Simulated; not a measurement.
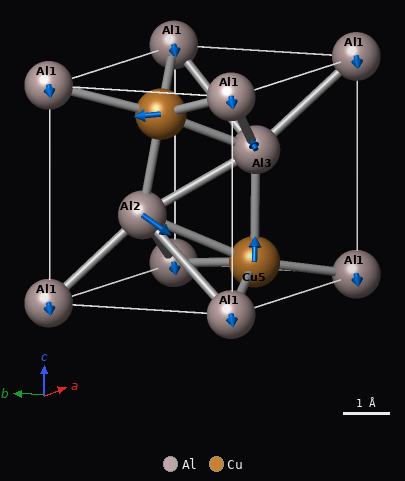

A relaxation of crystalline Al3Cu2 (set up in P1). The starting structure is drawn; blue arrows show the displacements (the part carried along by the change of the cell is left out), 3 times their true length.

Style: ball-and-stick. Shown: the cell of the calculation, from a free direction.

Case: cure: more steps.

Theory: DFT r2SCAN, scalar-relativistic, plane waves, PAW.

Input
```yaml
crystal:
  lattice:
    - [4.0919516368, 0.0, 0.0]
    - [-2.0459758184, 3.5437340685, 0.0]
    - [0.0, 0.0, 4.9927787]
  atoms:
    - { symbol: Al, position: [-0.0037336836, 0.0033181849, 0.0018900355] }
    - { symbol: Al, position: [0.3109743946, 0.7058200178, 0.3641339836] }
    - { symbol: Al, position: [0.6260530595, 0.2997055641, 0.6268790659] }
    - { symbol: Cu, position: [0.3262704158, 0.6149234396, 0.8289161699] }
    - { symbol: Cu, position: [0.6162309826, 0.3008176777, 0.1136595337] }
basis:
  ecutwfc: 500
kpoints:
  mp_grid: { grid: [6, 6, 4] }
hamiltonian:
  xc: r2scan
scf:
  occupations: { method: gaussian, width: 0.1 }
output:
  forces: true
  stress: true
  eigenvalues: true
relax:
  adjacent_minimum: "off"
  f_tol: 0.005
  max_steps: 100
  cell: { stress_tol: 0.05 }
```

Run as
```bash
dft run input.yaml --threads 1 --pin off --max-ram 2560MiB --backend cpu --events-out ev --progress --plain --runs-dir out
```

Describe the change and its energy.

Answer. The energy falls by 121 meV per atom in 5 accepted moves (6 points after the start). The largest force component goes from 1.5 to 0.0027 eV/Å. The pressure goes from 4.10 to 0.01 GPa. The SCF was repeated once at an unchanged geometry on a basis and grid sized afresh for the cell, which shifted the energy by less than 0.05 meV per atom at most. Al2 moves most relative to the cell: 0.26 Å along [0 −2 −1]. Largest moves by element: Al 0.26 Å, Cu 0.20 Å. Cell: a 4.092 → 4.106 Å (+0.4 %), b 4.092 → 4.077 Å (−0.4 %), c 4.993 → 5.016 Å (+0.5 %), α 90.0° → 90.4°, β 90.0° → 90.2°. Volume +0.4 %. Near-neighbour distances that change, for instance: Al2–Al3 2.481 → 2.795 Å, Cu4–Cu5 2.570 → 2.868 Å, Al2–Cu5 2.818 → 2.543 Å, Al2–Cu5 (another image) 2.771 → 2.544 Å. Within 0.06 Å the space group is P1 at the start and C2/m at the end; at a tighter tolerance it can be lower. Cost: 9.1 min on 1 thread of Intel(R) Xeon(R) Processor @ 2.50GHz (Skylake/Cascade Lake), with other jobs on the host, peak memory 0.58 GiB.
